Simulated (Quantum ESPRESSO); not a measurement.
# Single-point calculation of CuPd

- system: CuPd (2 atoms in the cell)
- method: Kohn-Sham DFT of a periodic cell, PBEsol, GBRV 1.5 PBEsol, no spin polarisation (Quantum ESPRESSO 7.5)

The structure derives from an entry of the Crystallography Open Database.

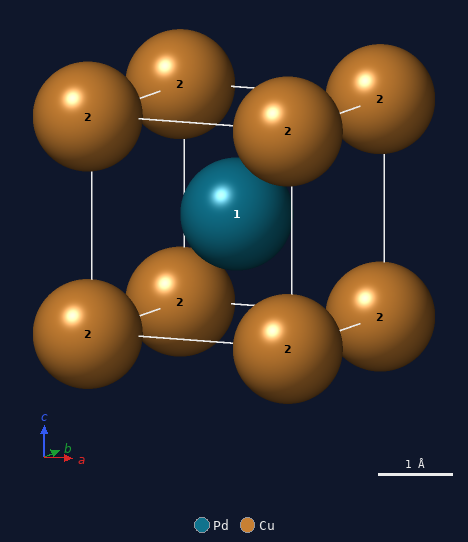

Figure 1. The structure as given in the input (spheres-only view of the cell of the calculation, seen at an oblique angle; atoms are numbered from 1 in the order of the input). An atom can appear more than once, as a periodic image.

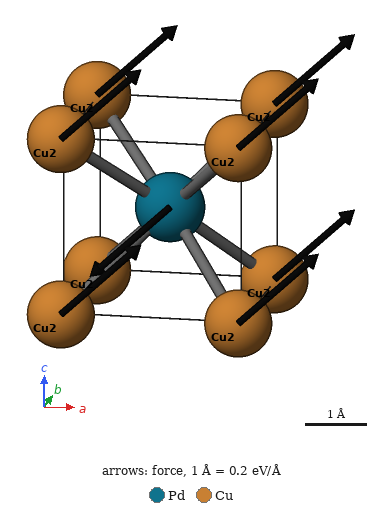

Figure 2. Forces on the atoms as black arrows (ball-and-stick view of the cell of the calculation, seen slightly off an axis; atoms are numbered from 1 in the order of the input). The largest act on Pd1 (0.36 eV/Å); Cu2 (0.36 eV/Å). The geometry is not a stationary point of this energy.

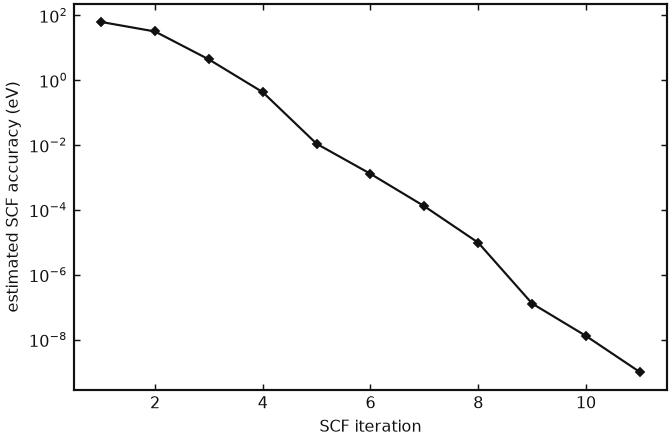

Figure 3. Convergence of the self-consistent field: estimated SCF accuracy against the iteration. The field takes 11 iterations in all.

The input that produced these results follows, with the program's output.

## Input
```
&CONTROL
  calculation = 'scf'
  prefix = 'pwscf'
  outdir = './tmp'
  pseudo_dir = './pseudo'
  tprnfor = .true.
  tstress = .true.
  disk_io = 'nowf'
/
&SYSTEM
  ibrav = 0
  nat = 2
  ntyp = 2
  ecutwfc = 56
  ecutrho = 448
  nbnd = 25
  occupations = 'smearing'
  smearing = 'fd'
  degauss = 0.00367493
/
&ELECTRONS
  conv_thr = 4d-10
  electron_maxstep = 120
  mixing_beta = 0.5
/
ATOMIC_SPECIES
Pd   106.4200 pd_pbesol_v1.4.uspp.F.UPF
Cu    63.5460 cu_pbesol_v1.2.uspp.F.UPF
CELL_PARAMETERS angstrom
   2.9880000000    0.0000000000    0.0000000000
   0.0000000000    2.9880000000    0.0000000000
   0.0000000000    0.0000000000    2.9880000000
ATOMIC_POSITIONS crystal
Pd     0.4995150000    0.4893330000    0.5069510000
Cu    -0.0139690000   -0.0123530000   -0.0054150000
K_POINTS automatic
9 9 9 0 0 0
```

Launched with:
```bash
OMP_NUM_THREADS=1 mpirun -n 2 pw.x -nk 2 -in pw.in > pw.out
```

## Output
```
This program is part of the open-source Quantum ESPRESSO suite
     for quantum simulation of materials; please cite
         "P. Giannozzi et al., J. Phys.:Condens. Matter 21 395502 (2009);
         "P. Giannozzi et al., J. Phys.:Condens. Matter 29 465901 (2017);
         "P. Giannozzi et al., J. Chem. Phys. 152 154105 (2020);
          URL
     in publications or presentations arising from this work. More details at

     K-points division:     npool     =       2
     Subspace diagonalization in iterative solution of the eigenvalue problem:
     a serial algorithm will be used

     G-vector sticks info
     --------------------
     sticks:   dense  smooth     PW     G-vecs:    dense   smooth      PW
     Sum        1129     569    177                28671    10131    1791

     Using Slab Decomposition

     bravais-lattice index     =            0
     lattice parameter (alat)  =       5.6465  a.u.
     unit-cell volume          =     180.0273 (a.u.)^3
     number of atoms/cell      =            2
     number of atomic types    =            2
     number of electrons       =        35.00
     number of Kohn-Sham states=           25
     kinetic-energy cutoff     =      56.0000  Ry
     charge density cutoff     =     448.0000  Ry
     scf convergence threshold =      4.0E-10
     mixing beta               =       0.5000
     number of iterations used =            8  plain     mixing
     Exchange-correlation= SLA  PW   PSX  PSC
                           (   1   4  10   8   0   0   0)

     celldm(1)=   5.646502  celldm(2)=   0.000000  celldm(3)=   0.000000
     celldm(4)=   0.000000  celldm(5)=   0.000000  celldm(6)=   0.000000

     crystal axes: (cart. coord. in units of alat)
               a(1) = (   1.000000   0.000000   0.000000 )
               a(2) = (   0.000000   1.000000   0.000000 )
               a(3) = (   0.000000   0.000000   1.000000 )

     reciprocal axes: (cart. coord. in units 2 pi/alat)
               b(1) = (  1.000000  0.000000  0.000000 )
               b(2) = (  0.000000  1.000000  0.000000 )
               b(3) = (  0.000000  0.000000  1.000000 )

     PseudoPot. # 1 for Pd read from file:
     pd_pbesol_v1.4.uspp.F.UPF
     Pseudo is Ultrasoft + core correction, Zval = 16.0
     Generated by new atomic code, or converted to UPF format
     Using radial grid of  887 points,  6 beta functions with:
                l(1) =   0
                l(2) =   0
                l(3) =   1
                l(4) =   1
                l(5) =   2
                l(6) =   2
     Q(r) pseudized with  8 coefficients,  rinner =    1.130   1.130   1.130
                                                       1.130   1.130

     PseudoPot. # 2 for Cu read from file:
     cu_pbesol_v1.2.uspp.F.UPF
     Pseudo is Ultrasoft + core correction, Zval = 19.0
     Generated by new atomic code, or converted to UPF format
     Using radial grid of  867 points,  6 beta functions with:
                l(1) =   0
                l(2) =   0
                l(3) =   1
                l(4) =   1
                l(5) =   2
                l(6) =   2
     Q(r) pseudized with  8 coefficients,  rinner =    1.150   1.150   1.150
                                                       1.150   1.150

     atomic species   valence    mass     pseudopotential
     Pd               16.00   106.42000     Pd( 1.00)
     Cu               19.00    63.54600     Cu( 1.00)

     No symmetry found

   Cartesian axes

     site n.     atom                  positions (alat units)
         1        Pd     tau(   1) = (   0.4995150   0.4893330   0.5069510  )
         2        Cu     tau(   2) = (  -0.0139690  -0.0123530  -0.0054150  )

     number of k points=   365  Fermi-Dirac smearing, width (Ry)=  0.0037

     Number of k-points >= 100: set verbosity='high' to print them.

     Dense  grid:    28671 G-vectors     FFT dimensions: (  40,  40,  40)

     Smooth grid:    10131 G-vectors     FFT dimensions: (  27,  27,  27)

     Initial potential from superposition of free atoms

     starting charge      33.5000, renormalised to      35.0000

     negative rho (up, down):  7.786E-02 0.000E+00
     Starting wfcs are   25 randomized atomic wfcs

     Self-consistent Calculation

     iteration #  1     ecut=    56.00 Ry     beta= 0.50
     Davidson diagonalization with overlap
     ethr =  1.00E-02,  avg # of iterations =  4.4

     negative rho (up, down):  7.584E-02 0.000E+00

     total energy              =    -600.31871898 Ry
     estimated scf accuracy    <       4.59769476 Ry

     iteration #  2     ecut=    56.00 Ry     beta= 0.50
     Davidson diagonalization with overlap
     ethr =  1.00E-02,  avg # of iterations =  2.0

     negative rho (up, down):  7.759E-02 0.000E+00

     total energy              =    -601.78889859 Ry
     estimated scf accuracy    <       2.33740183 Ry

     iteration #  3     ecut=    56.00 Ry     beta= 0.50
     Davidson diagonalization with overlap
     ethr =  6.68E-03,  avg # of iterations =  2.0

     negative rho (up, down):  7.751E-02 0.000E+00

     total energy              =    -602.11850374 Ry
     estimated scf accuracy    <       0.32320305 Ry

     iteration #  4     ecut=    56.00 Ry     beta= 0.50
     Davidson diagonalization with overlap
     ethr =  9.23E-04,  avg # of iterations =  1.7

     negative rho (up, down):  7.768E-02 0.000E+00

     total energy              =    -602.16535634 Ry
     estimated scf accuracy    <       0.03192011 Ry

     iteration #  5     ecut=    56.00 Ry     beta= 0.50
     Davidson diagonalization with overlap
     ethr =  9.12E-05,  avg # of iterations =  2.2

     negative rho (up, down):  7.783E-02 0.000E+00

     total energy              =    -602.16914465 Ry
     estimated scf accuracy    <       0.00083772 Ry

     iteration #  6     ecut=    56.00 Ry     beta= 0.50
     Davidson diagonalization with overlap
     c_bands:  1 eigenvalues not converged
     ethr =  2.39E-06,  avg # of iterations =  3.2

     negative rho (up, down):  7.786E-02 0.000E+00

     total energy              =    -602.16919812 Ry
     estimated scf accuracy    <       0.00009368 Ry

     iteration #  7     ecut=    56.00 Ry     beta= 0.50
     Davidson diagonalization with overlap
     ethr =  2.68E-07,  avg # of iterations =  2.0

     negative rho (up, down):  7.787E-02 0.000E+00

     total energy              =    -602.16921864 Ry
     estimated scf accuracy    <       0.00000972 Ry

     iteration #  8     ecut=    56.00 Ry     beta= 0.50
     Davidson diagonalization with overlap
     ethr =  2.78E-08,  avg # of iterations =  1.9

     negative rho (up, down):  7.787E-02 0.000E+00

     total energy              =    -602.16922086 Ry
     estimated scf accuracy    <       0.00000072 Ry

     iteration #  9     ecut=    56.00 Ry     beta= 0.50
     Davidson diagonalization with overlap
     ethr =  2.06E-09,  avg # of iterations =  1.9

     negative rho (up, down):  7.787E-02 0.000E+00

     total energy              =    -602.16922096 Ry
     estimated scf accuracy    <          9.4E-09 Ry

     iteration # 10     ecut=    56.00 Ry     beta= 0.50
     Davidson diagonalization with overlap
     ethr =  2.69E-11,  avg # of iterations =  3.4

     negative rho (up, down):  7.787E-02 0.000E+00

     total energy              =    -602.16922097 Ry
     estimated scf accuracy    <          9.8E-10 Ry

     iteration # 11     ecut=    56.00 Ry     beta= 0.50
     Davidson diagonalization with overlap
     ethr =  2.79E-12,  avg # of iterations =  1.7

     negative rho (up, down):  7.787E-02 0.000E+00

     End of self-consistent calculation

     Number of k-points >= 100: set verbosity='high' to print the bands.

     the Fermi energy is    16.8860 ev

!    total energy              =    -602.16922097 Ry
     estimated scf accuracy    <          7.5E-11 Ry
     smearing contrib. (-TS)   =      -0.00104729 Ry
     internal energy E=F+TS    =    -602.16817368 Ry

     The total energy is F=E-TS. E is the sum of the following terms:
     one-electron contribution =    -323.36907973 Ry
     hartree contribution      =     187.07757392 Ry
     xc contribution           =     -69.56763150 Ry
     ewald contribution        =    -396.30903637 Ry

     convergence has been achieved in  11 iterations

     negative rho (up, down):  7.787E-02 0.000E+00

     Forces acting on atoms (cartesian axes, Ry/au):

     atom    1 type  1   force =    -0.01031517   -0.00130022   -0.00947386
     atom    2 type  2   force =     0.01031517    0.00130022    0.00947386

     Total force =     0.019892     Total SCF correction =     0.000006

     Computing stress (Cartesian axis) and pressure

     negative rho (up, down):  7.787E-02 0.000E+00
          total   stress  (Ry/bohr**3)                   (kbar)     P=      -40.48
  -0.00027875   0.00000198   0.00001445          -41.01        0.29        2.12
   0.00000198  -0.00026955   0.00000182            0.29      -39.65        0.27
   0.00001445   0.00000182  -0.00027729            2.12        0.27      -40.79

=------------------------------------------------------------------------------=
   JOB DONE.
=------------------------------------------------------------------------------=
```

## Key numbers

```csv
quantity,value
outcome,converged
space group (tolerance 0.01 Å),Cm (8)
electrons treated,35
free energy,−8192.9296 eV
Fermi energy,16.886 eV
gap on the k-point mesh,none (metallic)
pressure,−4.05 GPa
largest force (length of the vector),0.362 eV/Å
hardware,"2 threads of Arm Neoverse V2, 24 GiB of memory available, shared host"
wall time,85 s (CPU time 2.8 min)
peak memory,0.38 GiB
```

## Remarks

Notes on the run: negative rho.
